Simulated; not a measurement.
System: MgS, space group P6_3mc (No. 186).

The given structure:
```cif
data_structure
_symmetry_space_group_name_H-M 'P 1'
_symmetry_Int_Tables_number 1
_cell_length_a 4.0346
_cell_length_b 4.0346
_cell_length_c 6.4323
_cell_angle_alpha 90.000
_cell_angle_beta 90.000
_cell_angle_gamma 120.000
_cell_volume 90.68
loop_
_atom_site_label
_atom_site_type_symbol
_atom_site_fract_x
_atom_site_fract_y
_atom_site_fract_z
_atom_site_occupancy
S1 S 0.66667 0.33333 0.87924 1
S2 S 0.33333 0.66667 0.37924 1
Mg1 Mg 0.33333 0.66667 0.99575 1
Mg2 Mg 0.66667 0.33333 0.49575 1
```

How it was computed, with an electronic-structure code: plane-wave DFT, no spin polarisation; energies at scaled volumes of the given cell, shape and fractions fixed, counted from the fit's minimum, third-order Birch-Murnaghan fit. Level: PBEsol.

- k mesh: 8×8×4
- occupations: Fermi–Dirac
- smearing width: 0.05 eV
- potentials: built-in PAW
- wave cutoff: 420 eV
- density cutoff: 1680 eV

Describe the result: the energy and pressure against volume. The volume takes the values 21.31, 21.76, 22.22, 22.67, 23.12, 23.58, 24.03 Å³/atom.

A third-order Birch–Murnaghan fit gives V0 = 22.55 Å³/atom, B0 = 57.7 GPa and B′ = 4.0. The energy is 13.44 meV/atom at volume 21.31 Å³/atom and 15.80 meV/atom at 24.03 Å³/atom; the lowest computed point is at volume 22.67 Å³/atom (0.12 meV/atom), and no other minimum shows. The pressure falls from 3.65 GPa at volume 21.31 Å³/atom to −3.23 GPa at 24.03 Å³/atom, and changes sign near 22.55 Å³/atom.

| volume (Å³/atom) | energy (meV/atom) | pressure (GPa) |
| --- | --- | --- |
| 21.31 | 13.44 | 3.65 |
| 21.76 | 5.20 | 2.19 |
| 22.22 | 0.89 | 0.88 |
| 22.67 | 0.12 | −0.31 |
| 23.12 | 2.55 | −1.39 |
| 23.58 | 7.87 | −2.36 |
| 24.03 | 15.80 | −3.23 |

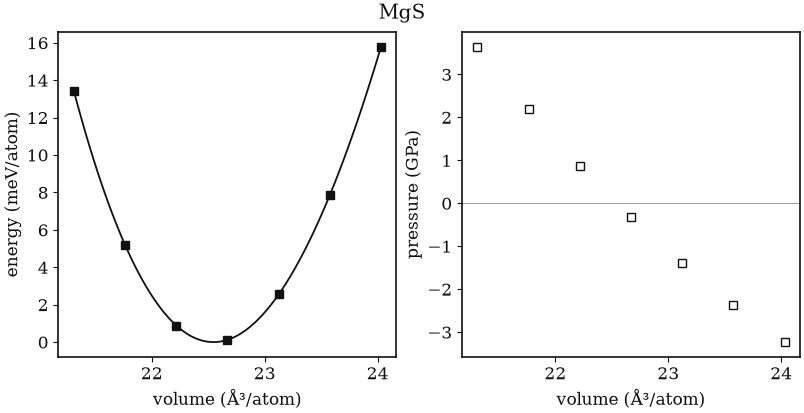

Caveats: the atomic fractions, and in a volume scan the shape, are frozen while scaling, which makes layered, chain and framework solids too stiff.

Cost: a run of the PBEsol equation of state behind this (4 atoms in its input) took 19 s (wall time) on one thread of Intel Xeon at 2.3 GHz. The host was shared with other jobs. The program was a development build.
